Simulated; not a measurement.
**Geometry relaxation of Ga2AsP**

System: Ga2AsP (4 atoms in the cell).
Method: DFT PBEsol, scalar-relativistic, plane waves, PAW, no spin polarisation.

The structure derives from a Materials Project entry. It belongs to a series of runs on one base structure; here: volume × 0.97, shape and atoms relaxed. Figures and captions count atoms from 1; the log counts them from 0 in places.

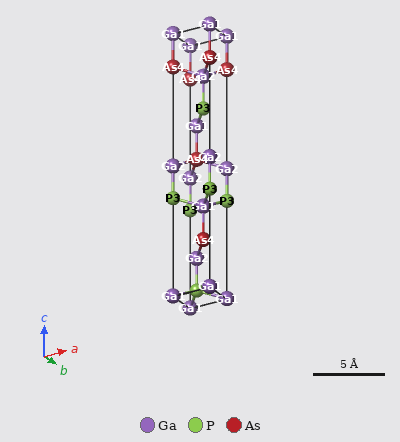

Fig. 1: The starting structure (ball-and-stick view of the cell 3 times as large as that of the calculation, set on its symmetry axes, seen at an oblique angle; atoms are numbered from 1 in the order of the input). Near neighbours in the crystal (not all of them lie inside the picture): Ga has 1 As at 2.42 Å and 3 P at 2.36 Å; Ga has 3 As at 2.40 Å and 1 P at 2.33 Å; P has 4 Ga at 2.33 to 2.36 Å; As has 4 Ga at 2.40 to 2.42 Å.

### The input
```yaml
crystal:
  lattice:
    - [1.941269566, 1.1207925065, 6.3438896618]
    - [-1.941269566, 1.1207925065, 6.3438896618]
    - [0.0, -2.241585013, 6.3438896618]
  atoms:
    - { symbol: Ga, position: [0.9975033829, 0.9975033829, 0.9975033829] }
    - { symbol: Ga, position: [0.5025786388, 0.5025786388, 0.5025786388] }
    - { symbol: P, position: [0.6251109482, 0.6251109482, 0.6251109482] }
    - { symbol: As, position: [0.1248070201, 0.1248070201, 0.1248070201] }
basis:
  ecutwfc: 420
kpoints:
  mp_grid: { grid: [12, 12, 12] }
hamiltonian:
  xc: pbesol
scf:
  occupations: { method: gaussian, width: 0.02 }
output:
  forces: true
  stress: true
  eigenvalues: true
  write_density: true
  write_potential: true
  elf: true
  volumetric_format: npy
relax:
  adjacent_minimum: "off"
  f_tol: 0.01
  max_steps: 30
  cell: { stress_tol: 0.1, fix: [volume] }
```

Hardware: 1 thread of Intel Xeon @ 2.50GHz (Skylake/Cascade Lake), 192 GiB of memory available, shared host.

Command:
```bash
dft run input.yaml --threads 1 --pin off --max-ram 2560MiB --backend cpu --events-out ev --progress --plain --runs-dir out
```

### Log
```
basis.fft_grid_basis auto: the FFT boxes are laid along the combinations [[1, -1, 0], [0, 1, 0], [0, -1, 1]] of the cell's own vectors, 3.883, 6.728 and 3.883 Å long. The dense box has 27×45×27 points. Along the cell's own vectors, as sized, it would have 45×45×45, 2.78 times as many. Of the 6 symmetry operations that the crystal satisfies within crystal.symmetry.tolerance (time reversal apart; of a slab, those that keep its plane) the dense box along the cell's own vectors carries 6, and the one as laid loses 4 of those. basis.fft_grid_basis: typed keeps the cell's own vectors: state it where this run's energies or levels are differenced outside the engine with another run's, or held beside a run that keeps those vectors. Those combinations have planes normal to reciprocal vector 3, as the cell's own vectors have. Each planar average written beside output.write_density, output.write_potential has a row for each plane of the box: 27. The volumetric files lie along those combinations, not along the cell's own vectors: a cube or XSF file states them, and fields.json those of NumPy files.
Engine: dft, x86_64-unknown-linux-gnu
Pseudopotentials: kind: paw
Pseudopotential: Ga, paw, valence charge 13, recommended cutoff 420 eV (normal), Ga.paw
Pseudopotential: P, paw, valence charge 5, recommended cutoff 420 eV (normal), P.paw
Pseudopotential: As, paw, valence charge 15, recommended cutoff 420 eV (normal), As.paw
Functional definition: PBEsol
  exchange = pbesol_x
  correlation = pbesol_c
Crystal: 4 atoms, lattice volume = 82.817 Å³
Basis set: ecut = 420 eV, 1665 PW (Γ), FFT grids on a1−a2, a2, −a2+a3, exchange–correlation on 54×90×54 points (8 copies of the dense FFT grid, shifted against one another)
Bands: 28, of which v1, the nominal top of the filled ones, is band 23 counted from 1 (22 counted from 0)
Symmetry: 6 space group operations
Space group: R3m (ITA 160), of the structure as read, at distance tolerance 4.4e-5 Å
k-points: 189 of 1728 (time reversal used)
Non-local potential: Ga, projectors of the file, l = 0: 2, l = 1: 2, l = 2: 3, l = 3: 1
Non-local potential: P, projectors of the file, l = 0: 2, l = 1: 2, l = 2: 2
Non-local potential: As, projectors of the file, l = 0: 2, l = 1: 2, l = 2: 3, l = 3: 1
PAW form: soft (Blöchl's): semilocal exchange-correlation on the pseudo side does not see the compensation charge
PAW frozen core: Ga, regenerated for the run's functional, and the local potential with it (the file was generated under x = pbe(κ = 0.804, μ = 0.2195149727645171), c = pbe(β = 0.06672455060314922))
PAW frozen core: P, regenerated for the run's functional, and the local potential with it (the file was generated under x = pbe(κ = 0.804, μ = 0.2195149727645171), c = pbe(β = 0.06672455060314922))
PAW frozen core: As, regenerated for the run's functional, and the local potential with it (the file was generated under x = pbe(κ = 0.804, μ = 0.2195149727645171), c = pbe(β = 0.06672455060314922))
PAW one-centre angular grid: Ga, 590 points (default); XC on 64 Gauss nodes
PAW one-centre angular grid: P, 110 points (default); XC on 64 Gauss nodes
PAW one-centre angular grid: As, 590 points (default); XC on 64 Gauss nodes
Initial density: superposition of atomic densities (neutral atoms: chi_scale 0, normalization atom), corrected by the library's trained network
Initial wavefunctions: pseudopotential atomic-orbital guess
Functional: x = pbesol(κ = 0.804, μ = 0.12345679012345678), c = pbesol(β = 0.046)
SCF iter   1: F=—  HF=-13040.869335 eV  |F-HF|=—  |Δ(HF+E_count)|=         —  Δρ=4.10e-3  dr2=2.42e-2  ethr=1.77e-3  ⟨swp⟩=7.1  Hψ=24513  notcnv=0
preconditioner: auto → Resta (q_TF=auto, 2.474 Å⁻¹)  ε∞=3.9  [insulator: Δε(μ)=1.159 eV  Ē_g=14.326 eV  σ=0.020 eV  W_gap=1.00  n_scr=22 (ndim 8)  ℏωp=24.5 eV  f_vac=0.036  D(μ)=0.00/eV (n_scr^D=0)  ε∞_Penn≈3.9]
SCF iter   2: F=—  HF=-13040.860123 eV  |F-HF|=—  |Δ(HF+E_count)|=   9.21e-3  Δρ=2.09e-3  dr2=4.98e-3  ethr=5.27e-5  ⟨swp⟩=2.9  Hψ=8908  notcnv=0  defer=189
SCF iter   3: F=—  HF=-13040.859393 eV  |F-HF|=—  |Δ(HF+E_count)|=   7.30e-4  Δρ=8.00e-4  dr2=5.30e-4  ethr=1.08e-5  ⟨swp⟩=2.1  Hψ=9288  notcnv=0  defer=189
SCF iter   4: F=—  HF=-13040.859165 eV  |F-HF|=—  |Δ(HF+E_count)|=   2.27e-4  Δρ=3.28e-4  dr2=1.55e-4  ethr=1.15e-6  ⟨swp⟩=2.0  Hψ=8900  notcnv=0  defer=189
SCF iter   5: F=—  HF=-13040.859203 eV  |F-HF|=—  |Δ(HF+E_count)|=   3.78e-5  Δρ=1.13e-4  dr2=1.60e-5  ethr=3.37e-7  ⟨swp⟩=2.6  Hψ=7593  notcnv=0  defer=189
SCF iter   6: F=—  HF=-13040.859220 eV  |F-HF|=—  |Δ(HF+E_count)|=   1.71e-5  Δρ=2.38e-5  dr2=4.29e-7  ethr=3.48e-8  ⟨swp⟩=2.2  Hψ=8308  notcnv=0  defer=189
SCF iter   7: F=-13040.859221 eV  HF=-13040.859221 eV  |F-HF|=7.34e-8  |Δ(HF+E_count)|=   6.82e-7  Δρ=6.01e-6  dr2=3.35e-8  ethr=2.17e-10  ⟨swp⟩=14.3  Hψ=43312  notcnv=0
SCF 1 converged in 7 iterations: F = -13040.859221 eV  dr2 = 3.35e-8
  Residual-converged pass: ⟨swp⟩=1.0  Hψ=6051  notcnv=0  max |occ|·‖R‖ = 7.1e-9 eV (tolerance 1.0e-8 eV)  dr2=3.35e-8  dr2_onsite=8.13e-8  max |Δocc| = 0.0e0
  greatest PAW one-centre occupation: 0.999 electrons in one spin orbital (limit 2), on the As atom at site 3 (counted from 0), in its partial waves of l = 2
relax step   1: F+E_penalty+E_count = -13040.85922088 eV  Δ(F+E_penalty+E_count) = +0.000e0 eV  max|allowed force component| = 2.513e-2 eV/Å  Δτ_max = 0.0000 Å  P = +2.510 GPa  Ω = 82.817 Å³  fix = [volume]  reactions: volume +2.510 GPa  (7 SCF iters, dr2 threshold 1.00e-7 eV, accepted)
Initial density: handed on by an earlier stage of this run
Initial wavefunctions: those handed on with the density
iter 1 solved again at ethr=2.93e-8 eV; its pass at ethr=3.10e-3 eV (dr2=1.35e-5 eV) is discarded
SCF iter   1: F=—  HF=-13040.859273 eV  |F-HF|=—  |Δ(HF+E_count)|=         —  Δρ=1.28e-4  dr2=1.35e-5  ethr=2.93e-8  ⟨swp⟩=3.0  Hψ=24144  notcnv=0
preconditioner: auto → Resta (q_TF=auto, 2.474 Å⁻¹)  ε∞=3.9  [insulator: Δε(μ)=1.138 eV  Ē_g=14.342 eV  σ=0.020 eV  W_gap=1.00  n_scr=22 (ndim 8)  ℏωp=24.5 eV  f_vac=0.025  D(μ)=0.00/eV (n_scr^D=0)  ε∞_Penn≈3.9]
SCF iter   2: F=—  HF=-13040.859274 eV  |F-HF|=—  |Δ(HF+E_count)|=   1.29e-6  Δρ=7.07e-5  dr2=4.22e-6  ethr=2.93e-8  ⟨swp⟩=2.0  Hψ=5710  notcnv=0
SCF iter   3: F=—  HF=-13040.859273 eV  |F-HF|=—  |Δ(HF+E_count)|=   1.23e-6  Δρ=9.61e-6  dr2=1.37e-7  ethr=9.17e-9  ⟨swp⟩=2.9  Hψ=9734  notcnv=0
SCF iter   4: F=-13040.859273 eV  HF=-13040.859273 eV  |F-HF|=1.92e-8  |Δ(HF+E_count)|=   5.59e-8  Δρ=5.41e-6  dr2=2.99e-8  ethr=8.58e-11  ⟨swp⟩=10.5  Hψ=40196  notcnv=0
SCF 2 converged in 4 iterations: F = -13040.859273 eV  dr2 = 2.99e-8
relax step   2: F+E_penalty+E_count = -13040.85927258 eV  Δ(F+E_penalty+E_count) = -5.170e-5 eV  max|allowed force component| = 3.256e-3 eV/Å  Δτ_max = 0.0020 Å  P = +2.503 GPa  Ω = 82.817 Å³  fix = [volume]  reactions: volume +2.503 GPa  (4 SCF iters, dr2 threshold 3.95e-8 eV, accepted)
Initial wavefunctions: pseudopotential atomic-orbital guess (no wavefunctions were taken with the density)
iter 1 solved again at ethr=5.99e-7 eV; its pass at ethr=3.10e-3 eV (dr2=2.76e-4 eV) is discarded
SCF iter   1: F=—  HF=-13040.859268 eV  |F-HF|=—  |Δ(HF+E_count)|=         —  Δρ=5.85e-6  dr2=3.15e-8  ethr=5.99e-7  ⟨swp⟩=3.1  Hψ=35932  notcnv=0
eigensolver tolerance schedule: the retry pair's looser diagonalisation over-reported the residual by 8756.21 of it (diagonalisation noise at an unbounded share of the residual, at the tolerance the schedule requests for it); recorded, not acted on — ethr = c·dr2/N_el stays at c = 1.0e-1
preconditioner: auto → Resta (q_TF=auto, 2.474 Å⁻¹)  ε∞=3.9  [insulator: Δε(μ)=1.135 eV  Ē_g=14.342 eV  σ=0.020 eV  W_gap=1.00  n_scr=22 (ndim 8)  ℏωp=24.5 eV  f_vac=0.025  D(μ)=0.00/eV (n_scr^D=0)  ε∞_Penn≈3.9]
SCF iter   2: F=—  HF=-13040.859273 eV  |F-HF|=—  |Δ(HF+E_count)|=   4.23e-6  Δρ=3.10e-6  dr2=1.19e-8  ethr=6.84e-11  ⟨swp⟩=3.6  Hψ=13206  notcnv=0
SCF iter   3: F=—  HF=-13040.859273 eV  |F-HF|=—  |Δ(HF+E_count)|=  1.84e-10  Δρ=1.75e-6  dr2=4.61e-9  ethr=2.58e-11  ⟨swp⟩=2.3  Hψ=8397  notcnv=0
SCF iter   4: F=—  HF=-13040.859273 eV  |F-HF|=—  |Δ(HF+E_count)|=  6.93e-10  Δρ=5.63e-7  dr2=4.49e-10  ethr=1.00e-11  ⟨swp⟩=3.0  Hψ=9803  notcnv=0
SCF iter   5: F=-13040.859273 eV  HF=-13040.859273 eV  |F-HF|=3.09e-11  |Δ(HF+E_count)|=  3.46e-11  Δρ=3.43e-7  dr2=5.58e-11  ethr=1.00e-12  ⟨swp⟩=7.8  Hψ=31089  notcnv=0
SCF 3 converged in 5 iterations: F = -13040.859273 eV  dr2 = 5.58e-11
relax step   3: F+E_penalty+E_count = -13040.85927270 eV  Δ(F+E_penalty+E_count) = -1.168e-7 eV  max|allowed force component| = 3.287e-3 eV/Å  Δτ_max = 0.0000 Å  P = +2.503 GPa  Ω = 82.817 Å³  fix = [volume]  reactions: volume +2.503 GPa  stress off target by 1.02e-2 GPa on what of the cell is left free  SCF on the basis re-selected at this cell (its energy is not comparable with the rows above)  (5 SCF iters)
```

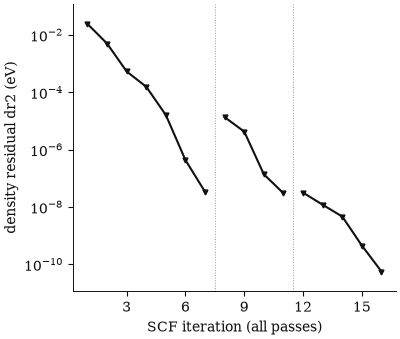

Fig. 2: Convergence of the self-consistent field: density residual dr2 against the SCF iteration. The dotted lines part the SCF passes of the relaxation: geometry steps, rejected trials and re-solves on a re-selected basis. The passes take 7, 4 and 5 iterations.

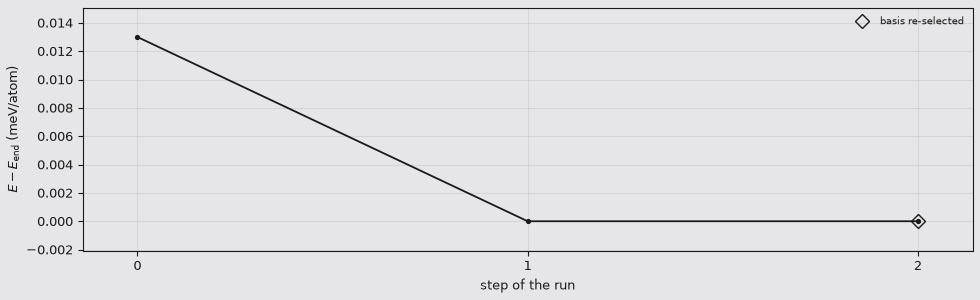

Fig. 3: Progress of the relaxation, step by step (the first geometry is step 0 here and step 1 in the log). The energy falls by next to nothing (0.0 meV per atom) in 1 geometry step. The largest force component goes from 0.025 to 0.0033 eV/Å. Pressure: 2.51 GPa at the start and 2.50 GPa at the end. The atoms keep their places (all moves are under 0.005 Å). The lattice vectors keep their values. The space group stays R3m (No. 160). A last SCF at the same geometry on a re-selected plane-wave basis shifts the energy by next to nothing (0.0 meV per atom). (Atoms are counted from 1 in the order of the input.)

```
basis re-selected at this cell: Δ(F+E_penalty+E_count) = -1.168e-7 eV, ΔP = -0.000 GPa vs the last step (what re-selecting the basis moved, of the pressure what is left beyond the Pulay correction that the steps carried, after the strain that the cell walked since its last selection, with what the two solves' SCF thresholds leave and, on support functions, any second-order correction that the steps lacked; it is no measure of the basis error at this ecutwfc). This SCF's stress stands 1.02e-2 GPa from its target on what of the cell is left free (relax.cell.stress_tol is 1.00e-1 GPa) and its largest allowed force component is 3.29e-3 eV/Å (relax.f_tol is 1.00e-2 eV/Å): within both
SCF converged after 5 iterations
Free energy (F): -13040.859273 eV
Harris-Foulkes:  -13040.859273 eV  (|F-HF|=3.09e-11)
Internal energy: -13040.859273 eV  (E = F + TS)
E sigma→0 (E₀):  -13040.859273 eV
Fermi energy:    8.662849 eV
--- Per-component energies (eV) ---
  E_band       = -361.324941
  E_kinetic    = 407.406165
  E_local      = -6315.395073  (includes V_loc(G=0)·N_el)
  E_nonlocal   = 217.692066
  E_hartree    = 3092.747095
  E_xc         = -277.953416
  E_vxc        = -257.800946  (∫ρ·V_xc dr)
  E_paw        = -6246.010798  (= ΣΔE_a)
  E_vpaw       = -598.721389  (= ΣTr[D̂ρ^β])
  E_aug_tail   = -0.000220  (compensation charges beyond the density's cutoff)
  E_ewald      = -3922.083572
  E_core_change = 2.738480  (= ΣΔE_core)
  E_smearing   = -0.000000  (= −TS)
  E_closure    = -0.000000  (closes the sum)
  Σ components = -13040.859273   (vs F -13040.859273, Δ=0.00e0)
--- Forces (eV/Å), atoms counted from 1 ---
  atom   1  Ga     0.00000000     0.00000000    -0.00060930
  atom   2  Ga     0.00000000     0.00000000    -0.00328750
  atom   3  P     -0.00000000    -0.00000000     0.00189828
  atom   4  As     0.00000000     0.00000000     0.00199754
  max |Σ_I F_I| component: 9.73e-7 eV/Å
--- Stress (GPa, compression-positive) ---
        2.498029       0.000000       0.000000
        0.000000       2.498029       0.000000
        0.000000       0.000000       2.513365
  P = ⅓ Tr σ = 2.5031 GPa (25.031 kbar)
--- Band table (eV; the first three rows and the last of 189) ---
  k-point 0: bands = ["-26.9985", "-26.9952", "-26.9952", "-26.9837", "-26.9837", "-6.8735", "-6.8017", "-6.8017", "-6.7206", "-6.7206", "-6.6977", "-6.6409", "-6.6409", "-6.5600", "-6.5600", "-4.8934", "-2.8404", "1.1189", "6.7269", "6.7269", "7.9753", "8.0952", "8.0952", "9.2303", "9.4335", "11.6946", "11.6946", "11.7986"]
  k-point 1: bands = ["-26.9985", "-26.9953", "-26.9952", "-26.9837", "-26.9836", "-6.8734", "-6.8051", "-6.7992", "-6.7219", "-6.7199", "-6.6971", "-6.6436", "-6.6387", "-6.5615", "-6.5600", "-4.8098", "-2.7848", "1.1754", "6.1018", "6.6206", "7.1877", "7.8248", "7.8814", "9.8139", "10.1157", "11.5920", "11.9845", "12.0582"]
  k-point 2: bands = ["-26.9983", "-26.9953", "-26.9950", "-26.9837", "-26.9834", "-6.8744", "-6.8131", "-6.7924", "-6.7253", "-6.7180", "-6.6981", "-6.6474", "-6.6330", "-6.5655", "-6.5597", "-4.5648", "-2.6269", "1.3212", "5.0128", "5.8448", "6.3626", "7.4033", "7.4067", "10.4230", "10.7805", "11.4661", "12.4477", "12.6729"]
  k-point 188: bands = ["-26.9985", "-26.9952", "-26.9952", "-26.9837", "-26.9837", "-6.8640", "-6.8000", "-6.8000", "-6.7177", "-6.7177", "-6.7161", "-6.6449", "-6.6449", "-6.5608", "-6.5608", "-4.2471", "-3.9745", "3.7344", "4.0263", "6.9732", "6.9732", "7.6143", "7.6143", "9.5859", "10.0998", "12.3726", "12.3726", "12.9195"]
--- Relaxed structure (2 steps of the walk, 2 accepted, 1 SCFs on fresh bases) ---
  F+E_penalty+E_count = -13040.85927270 eV   max|allowed force component| = 3.287e-3 eV/Å   (the final SCF, on the basis selected at the relaxed cell)
  cell:  # Å, volume = 82.8167 Å³
    - [1.94117552801966, 1.120738213646464, 6.3445043213340435]
    - [-1.94117552801966, 1.120738213646464, 6.3445043213340435]
    - [-1.1373210644633638e-20, -2.2414764272929295, 6.3445043213340435]
  atoms:
    - { symbol: Ga, position: [0.997460906013715, 0.997460906013715, 0.997460906013715] }
    - { symbol: Ga, position: [0.5026365592272941, 0.5026365592272941, 0.5026365592272941] }
    - { symbol: P, position: [0.6251991619194551, 0.6251991619194551, 0.625199161919455] }
    - { symbol: As, position: [0.1247033628395355, 0.1247033628395355, 0.1247033628395355] }
```

### Trajectory as extended XYZ (Å, eV, eV/Å), 3 frames, from step=1 to step=3
```
4
Lattice="1.9413 1.1208 6.3439 -1.9413 1.1208 6.3439 0.0000 -2.2416 6.3439" Properties=species:S:1:pos:R:3:forces:R:3 step=1 energy=-13040.85922 pressure_GPa=2.51
Ga    0.0000    0.0000   18.9842    0.0000   0.0000  -0.0073
Ga    0.0000    0.0000    9.5649    0.0000   0.0000   0.0078
P     0.0000    0.0000   11.8969    0.0000   0.0000   0.0246
As    0.0000    0.0000    2.3753    0.0000   0.0000  -0.0251
4
Lattice="1.9412 1.1207 6.3445 -1.9412 1.1207 6.3445 0.0000 -2.2415 6.3445" Properties=species:S:1:pos:R:3:forces:R:3 step=2 energy=-13040.85927 pressure_GPa=2.50
Ga    0.0000    0.0000   18.9852    0.0000   0.0000  -0.0006
Ga    0.0000    0.0000    9.5669    0.0000   0.0000  -0.0033
P     0.0000    0.0000   11.8997    0.0000   0.0000   0.0019
As    0.0000    0.0000    2.3735    0.0000   0.0000   0.0020
4
Lattice="1.9412 1.1207 6.3445 -1.9412 1.1207 6.3445 0.0000 -2.2415 6.3445" Properties=species:S:1:pos:R:3:forces:R:3 step=3 energy=-13040.85927 pressure_GPa=2.50
Ga    0.0000    0.0000   18.9852    0.0000   0.0000  -0.0006
Ga    0.0000    0.0000    9.5669    0.0000   0.0000  -0.0033
P     0.0000    0.0000   11.8997    0.0000   0.0000   0.0019
As    0.0000    0.0000    2.3735    0.0000   0.0000   0.0020
```

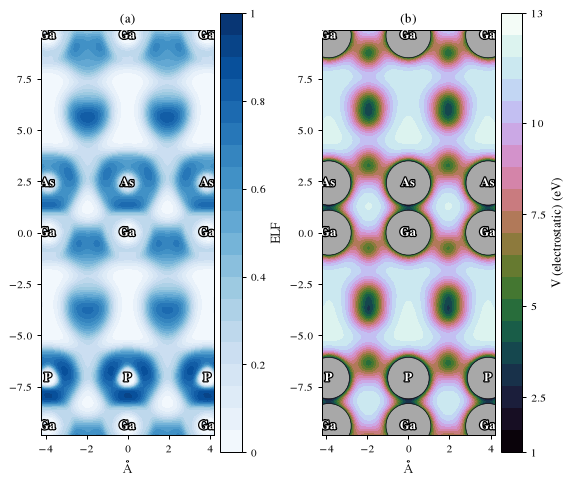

Fig. 4: (a) ELF; (b) electrostatic potential (local pseudopotential plus Hartree) felt by an electron on the (100) plane of the conventional cell. Grey discs, where drawn, cover atomic cores. Atoms in the plane: Ga, P and As. Ga–P (2.33 Å): the ELF is about 0.75 at the midpoint. Ga–As (2.42 Å): the ELF peaks at about 0.80 between the atoms, which marks a shared electron pair. Outside the cores the potential energy rises away from the atoms and is highest about 2.4 Å from the nearest atoms; outside the discs it spans about 11 eV, and its zero is arbitrary. In a PAW calculation such maps are meaningful between the atoms, not at the nuclei.

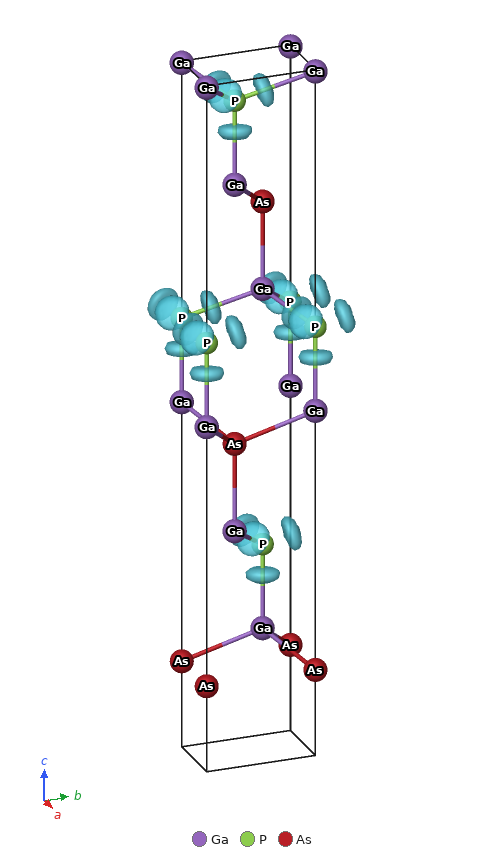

Fig. 5: Isosurface of the ELF at 0.85 (cyan), seen slightly off an axis. Core shells and regions of very low density are left out. Sticks mark near contacts. The outline is the cell set on symmetry axes. Values along some short contacts: Ga–P (2.33 Å): the ELF is about 0.75 at the midpoint. Ga–As (2.40 Å): the ELF peaks at about 0.80 between the atoms (a covalent bond).

### Summary

```json
{"quantity": "outcome", "value": "converged"}
{"quantity": "space group (tolerance 0.01 Å)", "value": "R3m (160)"}
{"quantity": "electrons treated", "value": "46"}
{"quantity": "free energy", "value": "−13040.8593 eV"}
{"quantity": "Fermi energy", "value": "8.663 eV"}
{"quantity": "gap on the k-point mesh", "value": "1.14 eV"}
{"quantity": "pressure", "value": "2.50 GPa"}
{"quantity": "final volume", "value": "82.82 Å³"}
{"quantity": "largest force (length of the vector) at the end", "value": "0.003 eV/Å"}
{"quantity": "final cell", "value": "a = 6.729 Å, b = 6.729 Å, c = 6.729 Å, α = 33.53°, β = 33.53°, γ = 33.53°"}
{"quantity": "wall time", "value": "3 min"}
{"quantity": "peak memory", "value": "0.68 GiB"}
```
